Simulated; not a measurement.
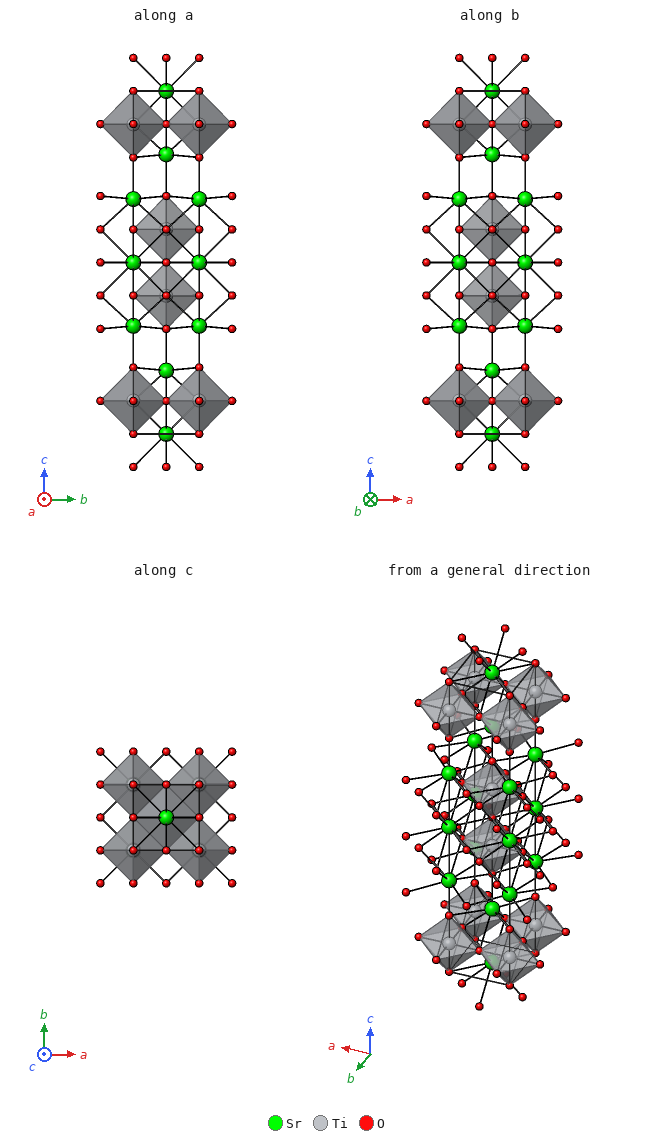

Drawn in the polyhedral manner and seen along the a axis, along the b axis, along the c axis and from a general direction. The lines enclose the conventional unit cell; boundary atoms appear with their images. A few atoms beyond the faces are included.

The composition is Sr₃Ti₂O₇.

What lies around Ti?

Answer. Each Ti has six O in an octahedral arrangement.

Describe the bonded network.

Answer. With all bonds counted the structure is a three-dimensional framework. Leaving out the bonds to Sr, what remains is Ti2O7 layers parallel to (001).

State the type of polyhedra and their mode of sharing.

Answer. The polyhedra are TiO6 octahedra; they share corners.

The initial geometry was a structure as deposited in the Crystallography Open Database. Earlier steps of the study, as a rule a relaxation of our own, may have changed the cell and positions, so they can lie some per cent off the listed ones. A calculation with the program used it as input.

The r2SCAN+U single point behind this (12 atoms in its input) took 28 s of wall time on 2 threads of Intel Xeon 6975P-C (Granite Rapids), with a peak memory of 1.7 GiB. The host was shared with other jobs. The program was a development build.
